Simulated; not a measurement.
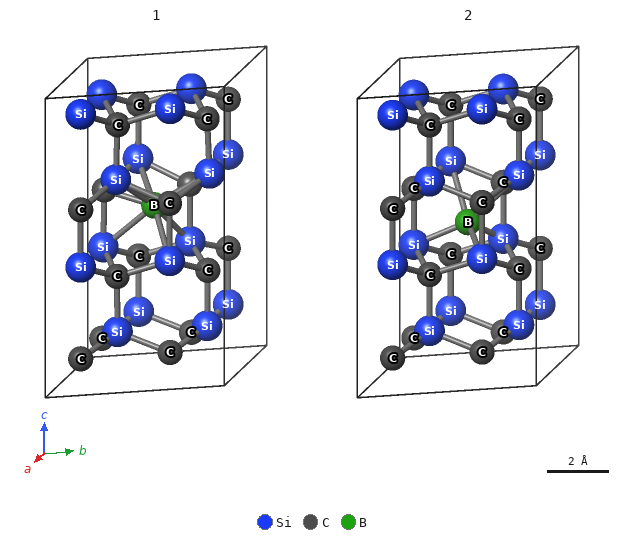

Two geometries of a defect cell of composition Si₁₆BC₁₆ (cell charge +1), drawn at one scale. One is the start of a relaxation, the other its converged end. A ball-and-stick model of the cell of the calculation (origin shifted), seen slightly off an axis.

The calculation used DFT PBE, scalar-relativistic, plane waves, PAW. (plane-wave cutoff 420 eV; k-point mesh 2 × 2 × 2; occupations gaussian; smearing width 0.02 eV; no spin polarisation; atoms relaxed in a fixed cell; force threshold 0.02 eV/Å; at most 60 steps)

### Which one is relaxed?

Structure 1 is the relaxed one. Case: B interstitial, charge +1, atoms relaxed. Over 7 geometry steps the energy falls by 2.177 eV per cell of the calculation. The largest force component goes from 3.4 to 0.0044 eV/Å. The atom that moves furthest is the B atom (0.61 Å along [1 0 3]). Largest moves by element: B 0.61 Å, Si 0.11 Å, C 0.10 Å. The lattice vectors keep their values. Among the contacts that change: B–C 2.227 → 2.781 Å, B–Si 1.854 → 2.297 Å, B–C 2.177 → 1.760 Å, B–C 2.110 → 1.760 Å. Bond angles that change, for instance: Si–B–Si 106.9° → 81.8°, Si–B–Si 104.1° → 81.8°, C–Si–B 175.1° → 155.6°.

Limits of the set-up: the periodic images lie only 6.2 Å apart, so the values are limited by the cell's size; the cell is charged, on a uniform background, and energies carry no finite-size correction.

Cost: a run of the PBE relaxation behind this (33 atoms in its input) took 45 s of wall time on 4 threads of Arm Neoverse V1, with a peak memory of 1.2 GiB. Launch command: `dft run input.yaml --threads 4 --pin off --max-ram 8192MiB --backend cpu --events-out ev --progress --plain --runs-dir out`. The host was shared, and the program was a development build.
